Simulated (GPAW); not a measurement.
```xyz
2
Lattice="3.0440 0.0000 0.0000 0.0000 3.0440 0.0000 0.0000 0.0000 3.0440" Properties=species:S:1:pos:R:3 pbc="T T T"
Rh    1.5220    1.5220    1.5220
Mn    0.0000    0.0000    0.0000
```

Space group Pm-3m; computed pressure about −9 GPa in this cell; spin-polarised.

Theory: Kohn-Sham DFT of a periodic cell, PBEsol, PAW data sets made by gpaw-setup for the functional in GPAW 26.7.0.

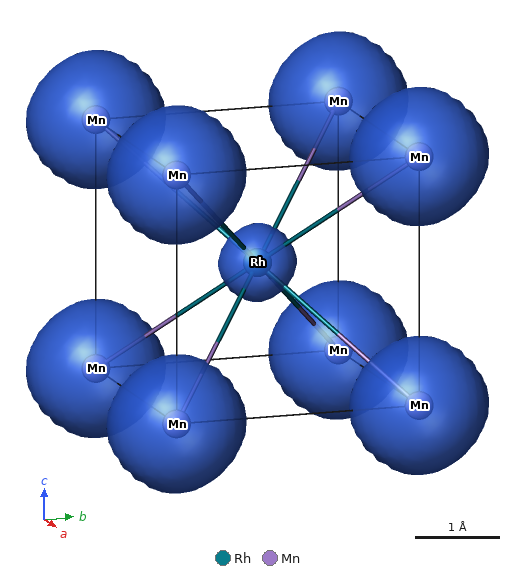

MnRh. Isosurface of the spin density at +0.3 e/Å³ (blue), seen slightly off an axis. Sticks mark near contacts.

Core electrons are frozen (PAW), and the valence fields are smoothed inside the atomic spheres.

**Where is the spin, and how is it ordered?**

The largest spin moments sit on Mn: +3.4 μB in one cell of 2 atoms, with smaller moments on other sites: Rh (up to +0.51 μB): parallel moments (a ferromagnetic arrangement) in this solution. The cell of the calculation (2 atoms) carries 4.1 μB of net spin moment.

Cost: the PBEsol single point behind this (2 atoms in its input) needed 41 s of wall time on one thread of Arm Neoverse V2. The host was shared with other jobs.
